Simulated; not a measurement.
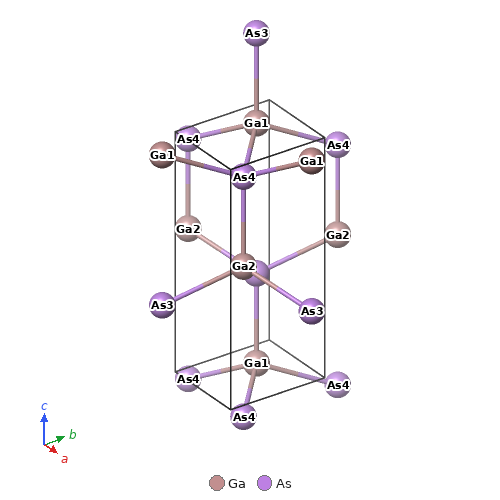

The system is GaAs (P6_3mc, No. 186; 4 atoms in the cell); the picture shows the reference structure. 
- The energy is mapped over two homogeneous strains (x along [1 0 0], y along [1 2 0], z along [0 0 1] of the conventional cell).
- Coordinates scanned: (1) engineering shear strain xy; (2) equal normal strain along x and y.
- Nothing is relaxed (fractional coordinates fixed).
- Grid: 5 × 5 points; 15 points were computed and 10 follow by symmetry.
- Points are written as (first, second).
- Energies are in meV/atom, from the lowest grid point.
- The band gap closes in part of the range.
- These are results of DFT PBEsol, scalar-relativistic, plane waves, PAW, not measurements. Settings: cutoff 420 eV, k-mesh 12×12×6 in the order of the run's cell vectors, gaussian smearing 0.05 eV, no spin polarisation.

Its coordinates:

```xyz
4
Lattice="3.9893 0.0000 0.0000 -1.9947 3.4549 0.0000 0.0000 0.0000 6.5767" Properties=species:S:1:pos:R:3 pbc="T T T"
Ga    0.0000    2.3032    6.5766
Ga    1.9947    1.1516    3.2883
As    0.0000    2.3032    2.4597
As    1.9947    1.1516    5.7481
```

The input of one point:

```yaml
crystal:
  lattice:
    - [3.9893260869, 0.0, 0.0]
    - [-1.9946630434, 3.4548577352, 0.0]
    - [0.0, 0.0, 6.5766878891]
  atoms:
    - { symbol: Ga, position: [0.3333333333, 0.6666666667, 0.9999925367] }
    - { symbol: Ga, position: [0.6666666667, 0.3333333333, 0.4999925367] }
    - { symbol: As, position: [0.3333333333, 0.6666666667, 0.3740074633] }
    - { symbol: As, position: [0.6666666667, 0.3333333333, 0.8740074633] }
basis:
  ecutwfc: 420
kpoints:
  mp_grid: { grid: [12, 12, 6] }
hamiltonian:
  xc: pbesol
  pseudopotentials: { kind: paw, paw: { folder: soft_1 } }
scf:
  occupations: { method: gaussian, width: 0.05 }
output:
  forces: true
  stress: true
  eigenvalues: true
```

Range: engineering shear strain xy from −14 to 14 %; equal normal strain along x and y from −7.0 to 7.0 %.

**Predict the map.**

The lowest grid point is at (0 %, 0.0 %). It is the only kind of minimum in the scanned range. The highest grid point, (−14 %, −7.0 %), lies 323 meV/atom above the lowest. Round the minimum the two coordinates are nearly uncoupled.

| second ↓, first → | −14 | −7 | 0 | 7 | 14 |
| --- | --- | --- | --- | --- | --- |
| 7.0 | 151 | 117 | 106 | 117 | 151 |
| 3.5 | 93 | 45 | 30 | 45 | 93 |
| 0.0 | 87 | 22 | 0 | 22 | 87 |
| −3.5 | 155 | 66 | 37 | 66 | 155 |
| −7.0 | 323 | 205 | 166 | 205 | 323 |

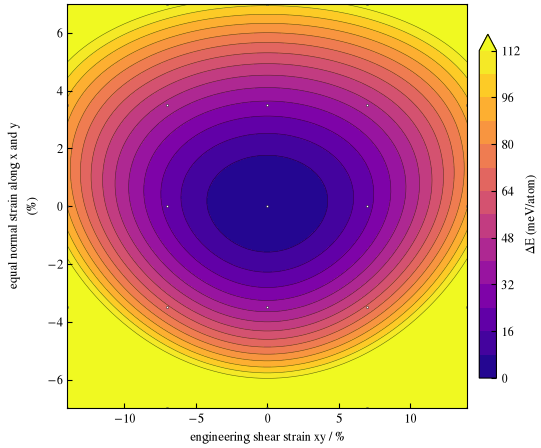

The picture shows filled contours, dots at the grid points, one colour for all values above the top of the scale. Between grid points the surface is interpolated.

Each point was launched as `dft run input.yaml --threads 1 --pin off --max-ram 2048MiB --backend cpu --events-out ev --progress --plain --runs-dir out`. Time for the 15 points that were run: 33 min on 1 thread of Arm Neoverse N1, on a shared host.
